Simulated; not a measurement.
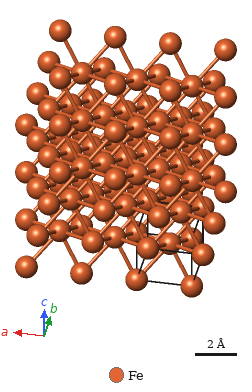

Crystalline Fe (set up in I4/mmm), before the relaxation. A ball-and-stick model of the cell of the calculation, repeated 3 × 3 × 3 with one cell outlined, seen from a free direction.

Case: biaxial strain in the a-b plane of -1.5 %; c and atoms relaxed.

Method: DFT PBE, scalar-relativistic, plane waves, PAW.

Input
```yaml
crystal:
  lattice:
    - [2.7892110244, 0.0, 0.0]
    - [0.0, 2.7892110244, 0.0]
    - [0.0, 0.0, 2.8571714961]
  atoms:
    - { symbol: Fe, position: [0.0, 0.0, 0.0], spin: 2.44 }
    - { symbol: Fe, position: [0.5, 0.5, 0.5], spin: 2.44 }
basis:
  ecutwfc: 420
kpoints:
  mp_grid: { grid: [14, 14, 14] }
hamiltonian:
  xc: pbe
scf:
  occupations: { method: gaussian, width: 0.1 }
output:
  forces: true
  stress: true
  eigenvalues: true
  populations: true
magnetization:
  spin_polarized: true
relax:
  adjacent_minimum: "off"
  f_tol: 0.008
  max_steps: 40
  cell: { stress_tol: 0.05, fix: [a, b, gamma] }
```

Q: What does the optimiser find from here?

A: The atoms keep their places relative to the cell (all moves are under 0.005 Å). The volume changes by +0.7 %, with a = b unchanged at 2.789 Å, c 2.857 → 2.877 Å (+0.7 %). Among the contacts that change: Fe1–Fe2 2.435 → 2.441 Å. The space group stays I4/mmm (No. 139). Over 3 accepted moves (5 points after the start) the energy falls by 0.5 meV per atom. All forces vanish by symmetry, so only the cell relaxes. Pressure: 4.32 GPa at the start and 2.90 GPa at the end. At 2 points the geometry stayed and the basis and grid were re-selected for the new cell (energy shift of less than 0.05 meV per atom at most each time).

Step by step:

```csv
step,"E − E(0), meV/atom","pressure, GPa","volume, Å³/atom",note
0,0.00,4.32,11.114,
1,-0.33,3.58,11.154,
2,-0.42,2.93,11.190,
3,-0.47,2.94,11.190,"same geometry, new basis"
4,-0.46,2.90,11.192,
5,-0.47,2.90,11.192,"same geometry, new basis"
```

Timing: the PBE cell relaxation behind this (2 atoms in its input) took 86 s of wall time on one thread (processor not recorded). The program was a development build.
